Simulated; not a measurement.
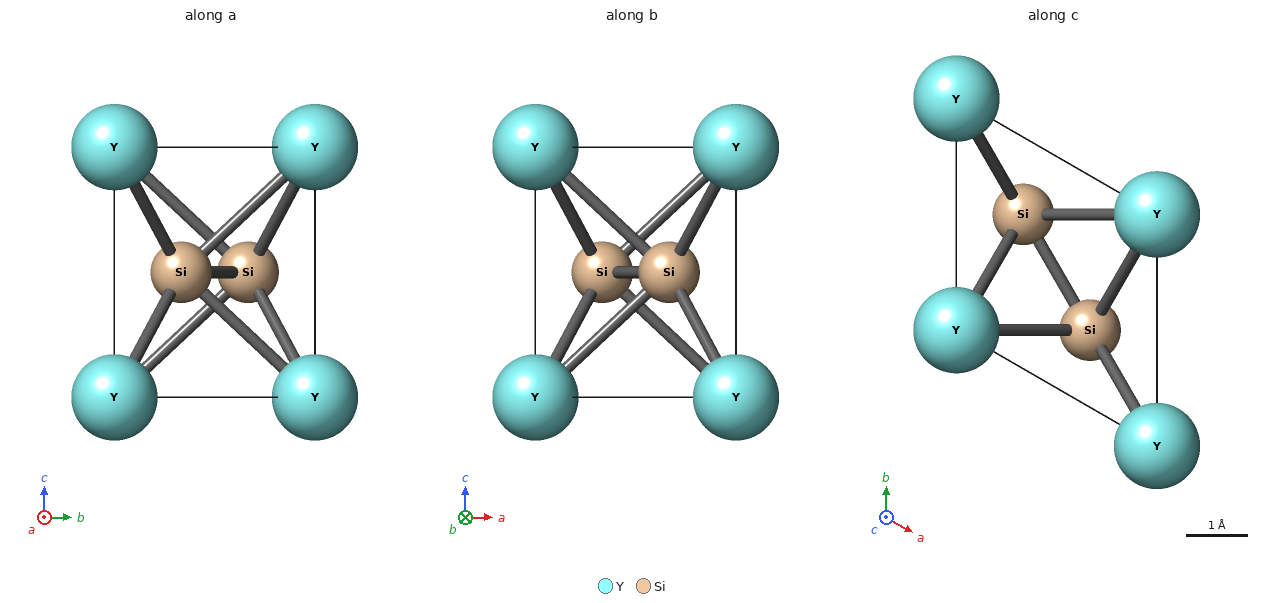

Structure drawing (ball-and-stick), viewed along the a axis, along the b axis and along the c axis. The frame is the conventional unit cell; atoms at its boundary are shown with their periodic copies.

The cell is given by a = 3.830 Å, b = 3.830 Å, c = 4.140 Å, α = 90.00°, β = 90.00°, γ = 120.00°.

The composition is YSi$_{2}$.

> Identify the space group.

P6/mmm (No. 191), with Y on 1a and Si on 2d.

> Structure type?

AlB₂ type.

> How far does the bonding extend?

The bonds build a three-dimensional framework.

The structure comes from a structure as deposited in the Crystallography Open Database. Earlier steps of the study may have refined or changed the cell and positions. An electronic-structure calculation with the program was run on it.

At this level of theory the cell isn't at rest (compressed, at 13 GPa), so its distances can differ from those at equilibrium, the more so the softer the solid.

Time and hardware: the PBE single point behind this (3 atoms in its input) needed 7 s of wall time on one thread (processor not recorded). The command was `dft run input.yaml --threads 1 --pin off --max-ram 1331MiB --backend cpu --events-out ev --progress --plain --runs-dir out`. The program was a development build.
